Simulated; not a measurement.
# MgO: what the fields show

```
Mg O
1.0
     2.93802    0.00000    0.00000
    -1.46901    2.54440    0.00000
     0.00000    0.00000    2.67968
Mg O
1 1
Direct
  0.00000 0.00000 0.00000
  0.33333 0.66667 0.50000
```

Space group P-6m2; a cell that goes back to a database of computed crystals (as listed there, or changed since), not necessarily the ambient phase; computed pressure about −8 GPa in this cell.

The calculation used Kohn-Sham DFT of a periodic cell, HSEsol, built-in PAW.

Core electrons are frozen (PAW), and the valence fields are smoothed inside the atomic spheres.

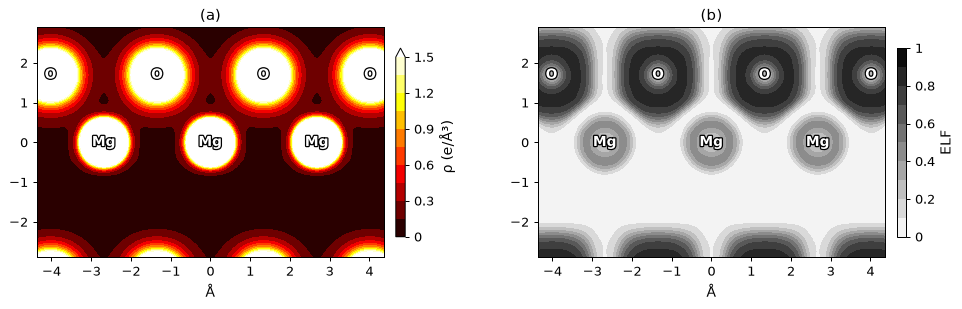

Figure 1. (a) valence pseudo-density; (b) electron localisation function on the (110) plane of the conventional cell.

### What do the fields say about this system?

Atoms in the plane: Mg and O.
Mg–O (2.16 Å): the density is about 0.31 e/Å³ at the midpoint; the ELF peaks at about 0.85 in the valence shell of O, 0.6 Å from its nucleus, and is about 0.35 at the midpoint; an ionic contact with no shared pair.
Between the atoms the lowest density in this plane is 0.04 e/Å³.

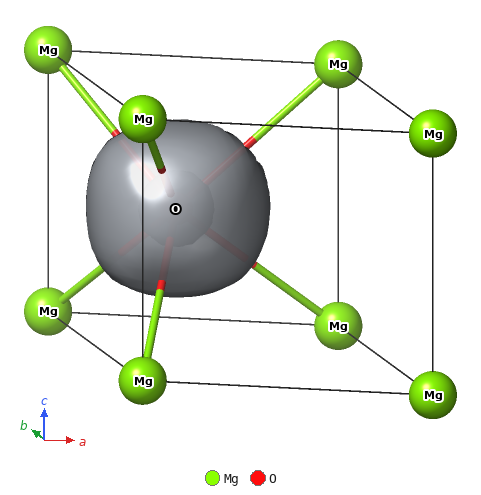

Figure 2. Isosurface of the electron localisation function at 0.7 (grey), seen slightly off an axis. Only the valence region is drawn (cores and ρ < 0.01 e/Å³ removed). Sticks mark near contacts.

### What do the ELF domains correspond to?

The ELF exceeds this value in one region wrapped around O (its valence shell), counted in one cell of 2 atoms. Any copies at cell faces, edges or corners count once.

### Metal or insulator at this level of theory?

It is gapped, with a Kohn–Sham gap of 4.6 eV on the k-point mesh, an upper bound to the gap of this method.

The HSEsol band structure behind this (2 atoms in its input) took 19 s of wall time on one NVIDIA H100 GPU, with 2 threads of AMD EPYC 7R13 (Zen 3). The host was shared, and the program was a development build.
